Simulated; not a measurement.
HfV₂: band-structure calculation (part 2 of 2)

The same run, continued: HfV₂ (6 atoms in the cell); DFT, PBE, all-electron PAW with datasets made for the crystal, scalar-relativistic, spin-polarised; 7×7×7 k-mesh, Fermi–Dirac smearing of 0.03 eV, collinear spins. The structure derives from an entry of the Crystallography Open Database. It belongs to a series of runs on one base structure; here: datasets made for the crystal in place of LAPW.

Geometry of the input (Å; fractional positions):
```
0.0000  3.6990  3.6990
3.6990  0.0000  3.6990
3.6990  3.6990  0.0000
Hf 0.5000  0.5000  0.5000
Hf 0.7500  0.7500  0.7500
V  0.1250  0.1250  0.1250
V  0.6250  0.1250  0.1250
V  0.1250  0.1250  0.6250
V  0.1250  0.6250  0.1250
```

```
NSCF: frozen V_eff on 57 k-points
SCF converged after 19 iterations
Magnetization: 0.8476 μB (52.4238 up, 51.5762 down)
Absolute magnetization: 0.8476 μB (∫|ρ↑−ρ↓|)
Spin contamination: -0.3989 ħ² per cell (⟨S²⟩ above its minimum at these occupations)
Per-site moments (μB) at R_I (Å): [(0.04604982272167047, 1.2651576196384766), (0.0460498227216706, 1.2651576196384768), (0.11884649633474245, 1.0789300432387285), (0.11884649633474241, 1.0789300432387285), (0.11884649633474276, 1.0789300432387285), (0.11884649633474277, 1.0789300432387285)]
Free energy (F): -923828.602643 eV
Harris-Foulkes:  -923828.602643 eV  (|F-HF|=2.10e-9)
Internal energy: -923828.555341 eV  (E = F + TS)
E sigma→0 (E₀):  -923828.578992 eV
Entropy (-TS):   -0.047302 eV (-7.884 meV/atom)
Past the cutoff: the bands carry plane waves up to 1.75 times it, of which those up to 1.5 times it add -0.000407 eV an atom, each by itself; the spheres take 0.000267 eV an atom off the energy for waves past 1.75 times it
By the cutoff:   a pressure is off by up to 0.007 GPa (1.2 times the spheres' own share and the shells' term, over an atom's volume, and 0.004 GPa: a bound that held against runs at twice the plane waves)
Past the cutoffs: a stress includes 0.0034 GPa for waves and charges beyond them, in addition to the slope of what the spheres take
In the spheres:  the bands' charges fall short by 8.9e-7 e at most (sound up to 1e-3)
Fermi energy:    17.569232 eV
--- Per-component energies (eV) ---
  E_band       = -521.657086
  E_kinetic    = 1043.121824
  E_local      = -10823.821430  (includes V_loc(G=0)·N_el)
  E_nonlocal   = -4899.913119
  E_hartree    = 5598.667505
  E_xc         = -360.896859
  E_vxc        = -470.079251  (∫ρ·V_xc dr)
  E_paw        = -941235.709895  (= ΣΔE_a)
  E_vpaw       = -39060.986693  (= ΣTr[D̂ρ^β])
  E_ewald      = -15642.688768
  E_smearing   = -0.047302  (= −TS)
  E_closure    = 42492.685403  (closes the sum)
  Σ components = -923828.602643   (vs F -923828.602643, Δ=0.00e0)
  The terms above E_closure are by the made datasets' own strengths, without shells solved beside the bands.
--- Forces (eV/Å), atoms counted from 1 ---
  atom   1  Hf     0.00000000     0.00000000     0.00000000
  atom   2  Hf    -0.00000000    -0.00000000     0.00000000
  atom   3  V      0.00000000     0.00000000    -0.00000000
  atom   4  V      0.00000000     0.00000000     0.00000000
  atom   5  V      0.00000000    -0.00000000     0.00000000
  atom   6  V      0.00000000     0.00000000     0.00000000
  max |Σ_I F_I| component: 5.78e-19 eV/Å
--- Stress (GPa, compression-positive) ---
       -4.348204      -0.000000       0.000000
        0.000000      -4.348204      -0.000000
       -0.000000       0.000000      -4.348204
  P = ⅓ Tr σ = -4.3482 GPa (-43.482 kbar)
--- PAW observables at the nuclei: V_zz in 10²¹ V/m², potentials from the cell's mean, atoms counted from 1 ---
  atom   1  Hf V_zz =    -0.000000   η = 0.0000   by run symmetry: forbidden
            electrostatic potential = -14181.662116 V   contact ρ = 7525253.639223 e/Å³   contact ρ_s (e/Å³): all electrons -0.295688, valence -0.305616
  atom   2  Hf V_zz =    -0.000000   η = 0.0000   by run symmetry: forbidden
            electrostatic potential = -14181.662116 V   contact ρ = 7525253.639223 e/Å³   contact ρ_s (e/Å³): all electrons -0.295688, valence -0.305616
  atom   3  V  V_zz =    -0.108995   η = 0.0000   by run symmetry: allowed
            electrostatic potential = -2698.357613 V   contact ρ = 66062.414954 e/Å³   contact ρ_s (e/Å³): all electrons +0.025410, valence +0.231462
  atom   4  V  V_zz =    -0.108995   η = 0.0000   by run symmetry: allowed
            electrostatic potential = -2698.357613 V   contact ρ = 66062.414954 e/Å³   contact ρ_s (e/Å³): all electrons +0.025410, valence +0.231462
  atom   5  V  V_zz =    -0.108995   η = 0.0000   by run symmetry: allowed
            electrostatic potential = -2698.357613 V   contact ρ = 66062.414954 e/Å³   contact ρ_s (e/Å³): all electrons +0.025410, valence +0.231462
  atom   6  V  V_zz =    -0.108995   η = 0.0000   by run symmetry: allowed
            electrostatic potential = -2698.357613 V   contact ρ = 66062.414954 e/Å³   contact ρ_s (e/Å³): all electrons +0.025410, valence +0.231462
--- Band table (eV; the first three rows and the last of 40) ---
  k-point 0 ↑: bands = ["-45.9703", "-45.8149", "-45.8149", "-45.8149", "-43.4972", "-43.4628", "-20.3008", "-19.9523", "-19.9523", "-19.9523", "-19.8429", "-19.8429", "-19.5291", "-19.5291", "-19.5291", "-19.3728", "-19.3728", "-19.3728", "-12.2533", "-12.2533", "-12.2533", "-12.0444", "-12.0444", "-12.0444", "6.5210", "6.5326", "6.5326", "6.5326", "6.5388", "6.5388", "6.5388", "6.5554", "6.5554", "6.5554", "6.5616", "6.5616", "6.5616", "6.5639", "10.9954", "14.5441", "15.3974", "15.3974", "15.3974", "16.2553", "16.2553", "16.2553", "16.9435", "16.9435", "17.2555", "17.2555", "17.9348", "17.9348", "17.9348", "19.1646", "19.1646", "19.1646", "19.5049", "19.5049", "19.6863", "19.6863", "19.6863", "19.8988", "21.0556", "21.0556", "21.0556", "21.5035", "21.5035", "21.5035"]
  k-point 1 ↑: bands = ["-45.9647", "-45.8207", "-45.8149", "-45.8149", "-43.4960", "-43.4640", "-20.2731", "-19.9435", "-19.9399", "-19.9399", "-19.8364", "-19.8364", "-19.5440", "-19.5440", "-19.5291", "-19.4120", "-19.3779", "-19.3779", "-12.2559", "-12.2559", "-12.2494", "-12.0500", "-12.0412", "-12.0412", "6.5221", "6.5321", "6.5321", "6.5325", "6.5390", "6.5408", "6.5408", "6.5536", "6.5536", "6.5550", "6.5616", "6.5616", "6.5616", "6.5630", "11.2201", "14.6186", "15.4034", "15.4034", "15.4332", "15.9642", "16.3178", "16.3178", "16.9912", "16.9912", "17.3345", "17.3345", "17.6945", "17.8246", "17.8246", "19.1379", "19.1909", "19.1909", "19.4211", "19.4814", "19.4814", "19.6660", "19.7390", "19.7390", "20.9645", "20.9645", "21.4368", "21.4368", "21.5034", "21.5907"]
  k-point 2 ↑: bands = ["-45.9499", "-45.8357", "-45.8150", "-45.8150", "-43.4929", "-43.4674", "-20.2074", "-19.9156", "-19.9156", "-19.9077", "-19.8079", "-19.8079", "-19.5897", "-19.5897", "-19.5290", "-19.5190", "-19.3873", "-19.3873", "-12.2615", "-12.2615", "-12.2450", "-12.0580", "-12.0345", "-12.0345", "6.5246", "6.5322", "6.5328", "6.5328", "6.5392", "6.5431", "6.5431", "6.5511", "6.5511", "6.5539", "6.5603", "6.5603", "6.5613", "6.5617", "11.8594", "14.5860", "15.2571", "15.4388", "15.4388", "15.7093", "16.5096", "16.5096", "17.0957", "17.0957", "17.2934", "17.3500", "17.3500", "17.6938", "17.6938", "18.4909", "19.2526", "19.2526", "19.3566", "19.4084", "19.4084", "19.6211", "19.8524", "19.8524", "20.5706", "20.5706", "21.4830", "21.4830", "21.5033", "21.9217"]
  k-point 19 ↓: bands = ["-45.7944", "-45.7730", "-45.7060", "-45.7059", "-43.4657", "-43.4609", "-19.9098", "-19.8168", "-19.7357", "-19.7286", "-19.6554", "-19.6522", "-19.5666", "-19.5631", "-19.5001", "-19.4737", "-19.3543", "-19.3222", "-12.2713", "-12.2606", "-12.1475", "-12.1073", "-11.9925", "-11.9857", "6.5353", "6.5374", "6.5418", "6.5419", "6.5459", "6.5473", "6.5514", "6.5527", "6.5537", "6.5579", "6.5610", "6.5628", "6.5652", "6.5658", "14.1233", "14.4384", "14.4566", "14.9645", "16.1104", "16.4271", "16.5996", "16.8035", "16.9548", "17.0637", "17.1466", "17.2426", "17.5145", "17.6029", "17.7039", "17.9044", "18.1615", "18.5744", "19.1524", "19.1579", "20.0882", "20.1302", "20.3463", "20.4395", "20.7098", "20.7604", "21.1909", "21.5086", "21.7858", "22.1697"]
```

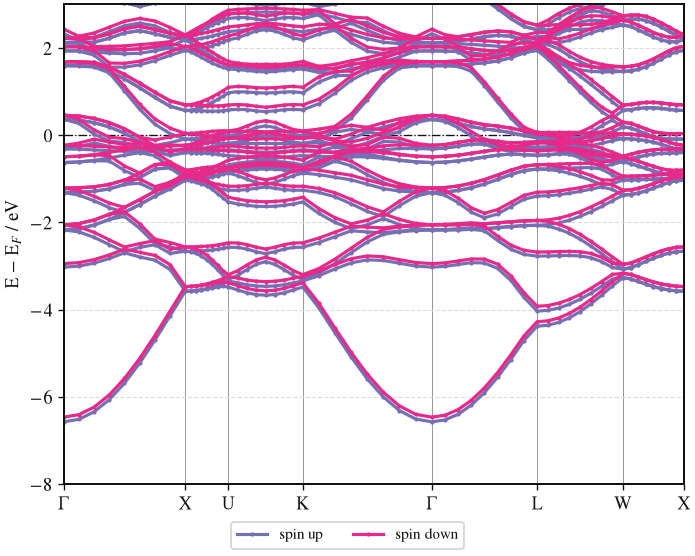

*Band structure along Γ–X–U–K–Γ–L–W–X, with energies from the Fermi level.*

Bands cross the Fermi level: a metal at this level of theory.

Summary:

| quantity | value |
| --- | --- |
| outcome | converged |
| space group (tolerance 0.01 Å) | Fd-3m (227) |
| electrons in bands (core shells apart) | 104 |
| free energy | −923828.6026 eV |
| Fermi energy | 17.569 eV |
| net moment of the cell | 0.85 μB |
| integrated absolute moment | 0.85 μB |
| pressure | −4.35 GPa |
| field gradient V_zz (10²¹ V/m²) | Hf 0.0000, Hf 0.0000, V −0.11, V −0.11, V −0.11, V −0.11 |
| electronic character | metal |
| largest force (length of the vector) | under 0.001 eV/Å |
| wall time | 4 min (CPU time 8 min) |
| peak memory | 2.1 GiB |

The program warns: the field gradients leave out spin–orbit coupling. Spin–orbit coupling is left out, which matters for Hf.
